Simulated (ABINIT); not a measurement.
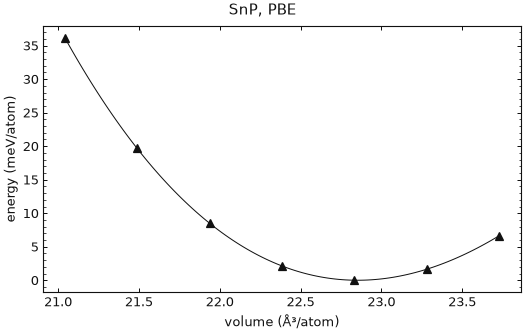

The plot gives the computed energy against volume for SnP, space group I4mm (No. 107).

Structure:
```
Sn P
1.0
    -1.92034    1.92034    3.03504
     1.92034   -1.92034    3.03504
     1.92034    1.92034   -3.03504
Sn P
1 1
Direct
  0.00061 0.00061 0.00000
  0.57139 0.57139 0.00000
```

Calculation (ABINIT 10.8.3): plane-wave DFT, no spin polarisation; energies at scaled volumes of the given cell, shape and fractions fixed, counted from the fit's minimum, third-order Birch-Murnaghan fit. Level: PBE.

k mesh 10×10×10; occupations Fermi–Dirac; smearing width 0.05 eV; potentials JTH PAW PBE v2.0; wave cutoff 598.7 eV; program settings ecut fine grid 1197.3 eV.

From this curve and the settings, what does the calculation give for the pressure at the same points?

The pressure falls from 6.91 GPa at volume 21.04 Å³/atom to −2.37 GPa at 23.73 Å³/atom, and changes sign near 22.84 Å³/atom.

```csv
volume (Å³/atom),pressure (GPa)
21.04,6.91
21.49,4.88
21.94,3.06
22.38,1.45
22.83,0.03
23.28,-1.24
23.73,-2.37
```

Limits of the calculation: pressures at fixed basis lie under the slope of the energies; the atomic fractions, and in a volume scan the shape, are frozen while scaling, which makes layered, chain and framework solids too stiff.

The PBE equation of state behind this (2 atoms in its input) needed 7.4 min (wall time) on one thread of Arm Neoverse V1. Command: `abinit run.abi > log 2>&1`. The host was shared with other jobs.
